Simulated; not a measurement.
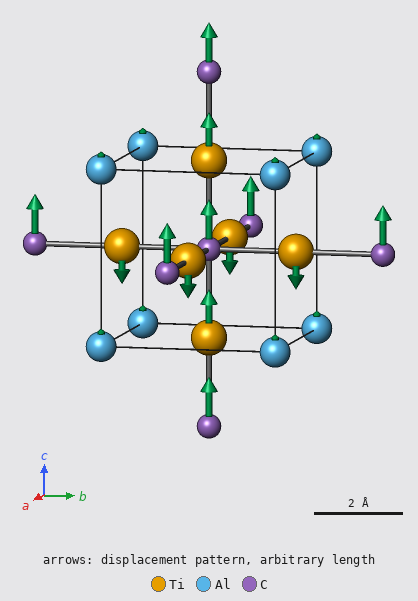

One vibrational mode of solid Ti₃AlC at the zone centre. The green arrows give the relative displacements of the atoms. Style: ball-and-stick. Shown: the cell of the calculation, slightly off an axis. Only the shorter bonds are drawn.

Theory: DFT LDA, scalar-relativistic, plane waves, PAW.

Input file:
```yaml
crystal:
  lattice:
    - [4.108725139, 0.0, 0.0]
    - [0.0, 4.108725139, 0.0]
    - [0.0, 0.0, 4.108725139]
  atoms:
    - { symbol: Ti, position: [0.5, 0.5, 0.0] }
    - { symbol: Ti, position: [0.5, 0.0, 0.5] }
    - { symbol: Ti, position: [0.0, 0.5, 0.5] }
    - { symbol: Al, position: [0.0, 0.0, 0.0] }
    - { symbol: C, position: [0.5, 0.5, 0.5] }
basis:
  ecutwfc: 420
kpoints:
  mp_grid: { grid: [8, 8, 8] }
hamiltonian:
  xc: lda
scf:
  occupations: { method: fermi_dirac, width: 0.15 }
output:
  eigenvalues: true
phonons:
  method: dfpt
  eigenvectors: true
```

Run as
```bash
dft run input.yaml --threads 2 --pin off --max-ram 7168MiB --backend cpu --events-out ev --progress --plain --runs-dir out
```

The frequencies depend somewhat on the k-mesh and the smearing.

What mode is this, and where does it lie in the spectrum?

Answer. This is the T₁u mode (triply degenerate; one member of the set is drawn) at 6.92 THz, the lowest optical level, infrared-active by symmetry. All motion is along c; the kinetic energy is shared as Ti 84 %, C 15 %, Al 1 %. In this calculation the crystal has no gap, so free carriers would screen its infrared response.

The LDA phonon run behind this took 2.2 min (wall time) on 2 threads of Intel Xeon at 2.5 GHz (Skylake/Cascade Lake), with a peak memory of 1.2 GiB. The host was shared, so the time is rough. The program was a development build.
